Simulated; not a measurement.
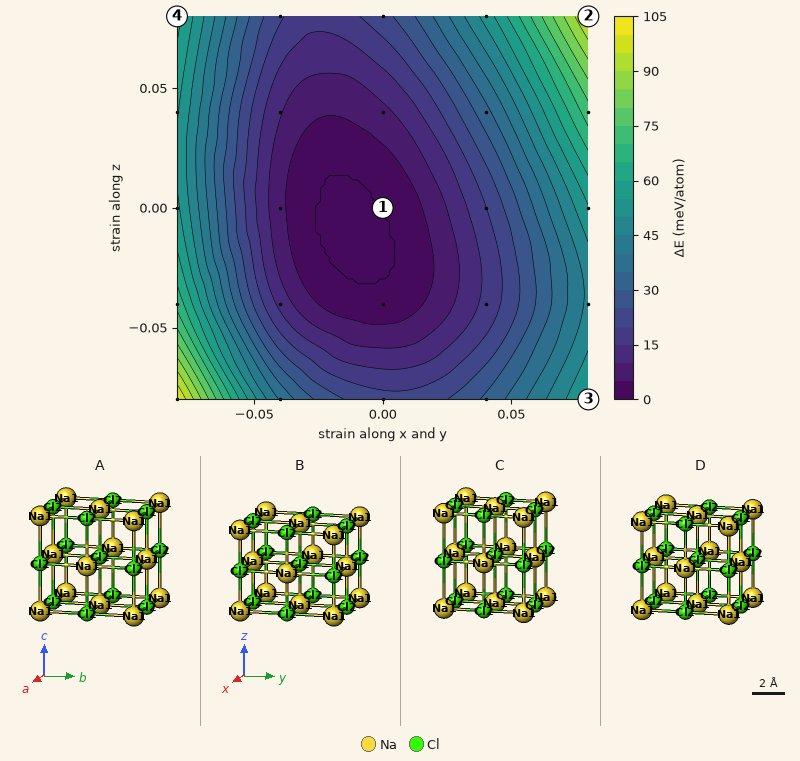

Crystalline NaCl (Fm-3m): the cell is strained equally along x and y and separately along z, with the atoms kept at their fractional coordinates. x, y and z are the Cartesian axes of the input. The map is interpolated between the computed points (dots). The frames are shuffled; each belongs to one numbered point. Style: ball-and-stick. Shown: the conventional cell (4 times the calculation's cell), slightly off an axis. Lengths and directions refer to the drawn axes.

The calculation used DFT PBEsol, scalar-relativistic, plane waves, PAW. Settings: plane-wave cutoff 420 eV; k-point mesh 8 × 8 × 8; occupations gaussian; smearing width 0.05 eV; no spin polarisation. Energies (free energies at the smearing named) are counted from the cell as listed in its source, which wasn't relaxed.

Question: Which frame belongs to which numbered point?

Answer: Point 1 is frame D, at (0.000, 0.000) and 0.0 meV/atom; 2 is frame A, at (0.080, 0.080) and 95.9 meV/atom; 3 is frame B, at (0.080, −0.080) and 55.6 meV/atom; 4 is frame C, at (−0.080, 0.080) and 61.7 meV/atom. In pairs of (strain along x and y; strain along z): the lowest computed point lies at (0.000, 0.000) (0.0 meV/atom), the highest at (−0.080, −0.080) (100.4 meV/atom). The valley is tilted: raising the in-plane strain is made harder by raising the strain along z (cross term 0.28 of the geometric mean of the two curvatures). Over the ranges scanned the energy rises more along the first axis, the in-plane strain. The pressure runs from −3.7 GPa at (0.080, 0.080) to 9.4 GPa at (−0.080, −0.080).

Time and hardware: 25 of the runs behind this (PBEsol single point; inputs of 2 atoms) needed 0.87 to 3.1 s of wall time each (median 2 s), on one thread of Arm Neoverse V2 (where recorded). Launch command of the longest: `dft run input.yaml --threads 1 --pin off --max-ram 1228MiB --backend cpu --events-out ev --progress --plain --runs-dir out`. Some hosts were shared, and the program was a development build.
